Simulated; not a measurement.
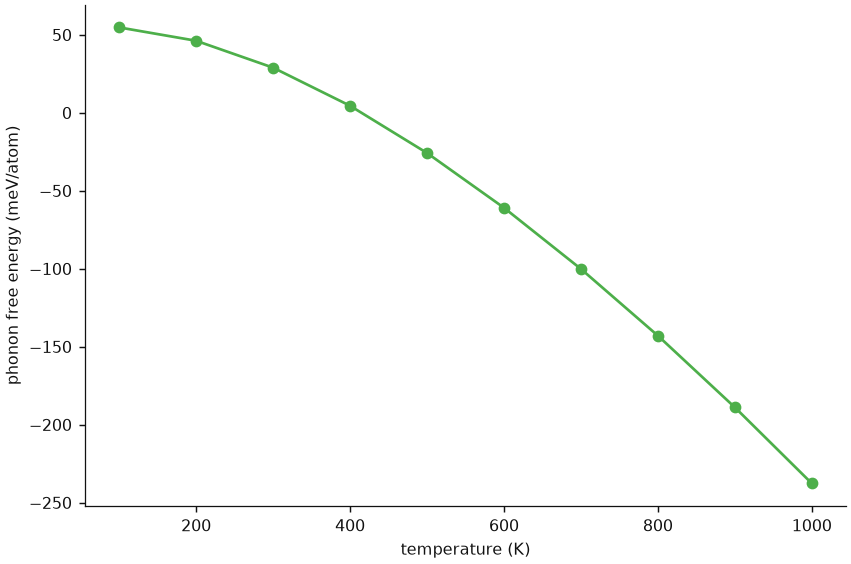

The plot gives the computed phonon free energy against temperature for NaFeO₂, space group R-3m (No. 166).

Structure:
```xyz
4
Lattice="1.5350 0.8862 5.4292 -1.5350 0.8862 5.4292 0.0000 -1.7725 5.4292" Properties=species:S:1:pos:R:3 pbc="T T T"
Na    0.0000    0.0000    0.0000
Fe    0.0000    0.0000    8.1438
O     0.0000    0.0000    3.8143
O     0.0000    0.0000   12.4733
```

Method: plane-wave density functional theory, PAW datasets, Gaussian smearing 0.05 eV: harmonic lattice thermodynamics at fixed volume from displacements in the supercell given; kB is Boltzmann's constant. Level: PBE+U, collinear spin. Hubbard U_eff: Fe 4 eV. The state reached is ferromagnetic.

PAW set soft_2; wave cutoff 420 eV; k mesh of unit cell 8×8×8; supercell (2, 2, 2).

From this curve and the settings, what does the calculation give for the phonon entropy and phonon heat capacity at the same points?

The phonon entropy rises from 0.465 kB/atom at temperature 100 K to 5.812 kB/atom at 1000 K. The phonon heat capacity rises from 0.988 kB/atom at temperature 100 K to 2.947 kB/atom at 1000 K.

```tsv
temperature (K)	phonon entropy (kB/atom)	phonon heat capacity (kB/atom)
100	0.465	0.988
200	1.522	2.046
300	2.449	2.492
400	3.197	2.693
500	3.811	2.797
600	4.326	2.856
700	4.769	2.893
800	5.157	2.917
900	5.502	2.934
1000	5.812	2.947
```

Keep in mind: state of the open shells carried from another run.

Cost: the PBE+U phonon run behind this took 10 min on 4 threads of Arm Neoverse V2, with a peak memory of 4.7 GiB. Command: `dft run input.yaml --threads 4 --pin off --max-ram 7168MiB --backend cpu --events-out ev --progress --plain --runs-dir out`. The host was shared, and the program was a development build.
